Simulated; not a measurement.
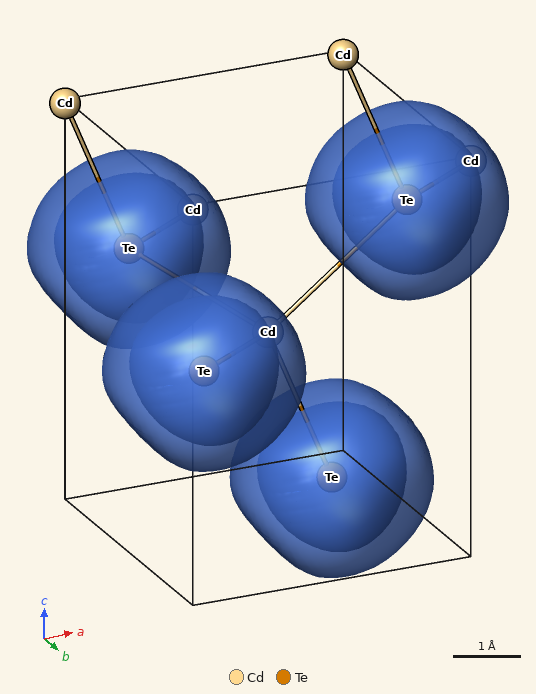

The picture shows: CdTe. Isosurface of the ELF at 0.6 (blue), seen at an oblique angle. Only the valence region is drawn (cores and ρ < 0.01 e/Å³ removed). Sticks mark near contacts.

Space group Imm2; changed on purpose from its base cell (mode 6 frozen in at -0.070 Å, equal normal strain along x, y and z +0.0083); not relaxed (largest force 0.5 eV/Å); PAW files of the earlier set (soft_1).

The calculation used an electronic-structure code, DFT PBEsol, scalar-relativistic, plane waves, PAW.

In a PAW calculation such maps are meaningful between the atoms, not at the nuclei.

Describe the localisation domains.

Answer. At this value the surface marks out two regions wrapped around Te (the valence shell of each), counted in one cell of 4 atoms. Any copies at cell faces, edges or corners count once.

Values along some short contacts:
Cd–Te (2.76 Å): the ELF is about 0.50 at the midpoint and 0.20 at its lowest between the atoms. Cd–Te (2.91 Å): the ELF peaks at about 0.70 in the valence shell of Te, 1.2 Å from its nucleus, and drops to about 0.15 between the two atoms.

Time and hardware: the PBEsol single point behind this (2 atoms in its input) took 5.7 s of wall time on one thread of AMD EPYC 9R45 (Zen 5), with a peak memory of 0.47 GiB. The host was shared, so the time is rough. The program was a development build.
